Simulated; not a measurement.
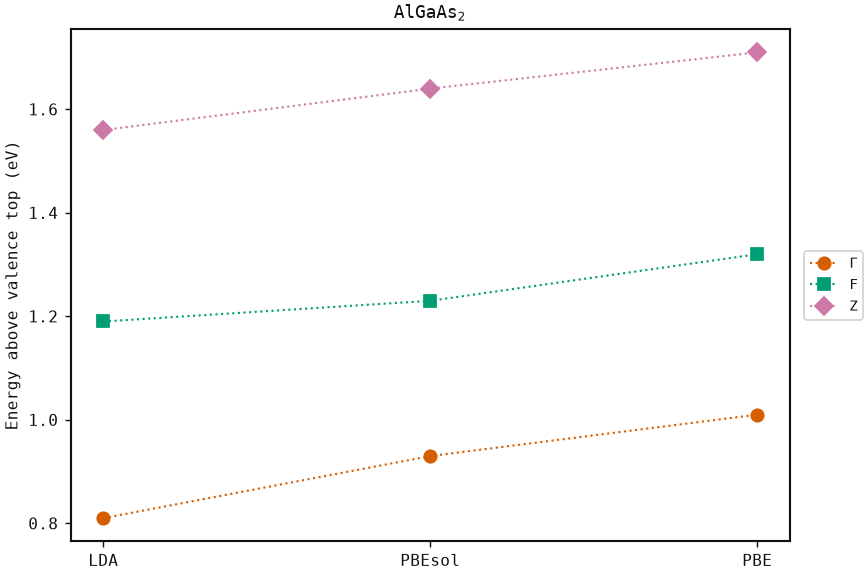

Lowest conduction level at each named k point, counted from the valence-band top at Γ, by several methods on one cell of AlGaAs$_{2}$, space group R3m, 4 atoms in the primitive cell, volume scaled by a factor 0.98; a = 3.984 Å, c = 19.506 Å (hexagonal axes). All runs are without spin-orbit coupling and carry no moments. In reduced coordinates of the cell that was run, F is (0.5, 0.5, 0) and Z is (0.5, 0.5, 0.5). The cell is at 4 GPa in PBE.

| method | program | Γ (eV) | F (eV) | Z (eV) |
| --- | --- | --- | --- | --- |
| LDA | unnamed code | 0.81 | 1.19 | 1.56 |
| PBEsol | unnamed code | 0.93 | 1.23 | 1.64 |
| PBE | unnamed code | 1.01 | 1.32 | 1.71 |

> What does r2SCAN give? It was run as: r2SCAN, built-in PAW, 8×8×8 k mesh, 500 eV cutoff, Fermi-Dirac smearing of 0.05 eV.

A meta-GGA of this kind opens the gap over the LDA and GGA values shown, the highest of which is 1.01 eV (PBE) at Γ. r2SCAN gives 1.46 eV at Γ, 1.67 eV at F and 2.12 eV at Z, which is +0.45 eV from PBE at Γ.

> Does r2SCAN shift these levels rigidly from PBE?

The shifts are +0.45 eV at Γ, +0.35 eV at F and +0.41 eV at Z, and at points that aren't plotted +0.36 eV (L): over the named points that both runs hold, a spread of 0.10 eV on a mean of 0.39 eV, so one shift describes them only roughly.

> How do the methods rank at Γ?

From low to high: LDA 0.81, PBEsol 0.93, PBE 1.01, r2SCAN 1.46 eV.

Settings. LDA: built-in PAW, 8×8×8 k mesh, 420 eV cutoff, Fermi-Dirac smearing of 0.05 eV. PBEsol: built-in PAW, 8×8×8 k mesh, 420 eV cutoff, Fermi-Dirac smearing of 0.05 eV. PBE: built-in PAW, 8×8×8 k mesh, 420 eV cutoff, Fermi-Dirac smearing of 0.05 eV.

Spin-orbit coupling is left out, which matters for As. LDA, GGA and most meta-GGA functionals understate gaps. The cell comes from a database of computed structures, and whether it is the stable form of this composition wasn't checked. LDA, PBEsol and r2SCAN: the PAW data sets were made with another functional. In reduced coordinates of the cell that was run, L is (0.5, 0, 0).

Wall-clock times with 4 atoms in the input: LDA single point, 4.5 s on 2 threads; PBE single point, 6.6 s on 2 threads; PBEsol single point, 17 s on one thread; r2SCAN single point, 35 s on 2 threads. They ran on various AMD EPYC, Arm Neoverse and Intel Xeon processors. Launch command of the longest: `dft run input.yaml --threads 2 --pin off --max-ram 5632MiB --backend cpu --events-out ev --progress --plain --runs-dir out`. Each time covers all that its run computed. The hosts were shared with other jobs. The program was a development build.
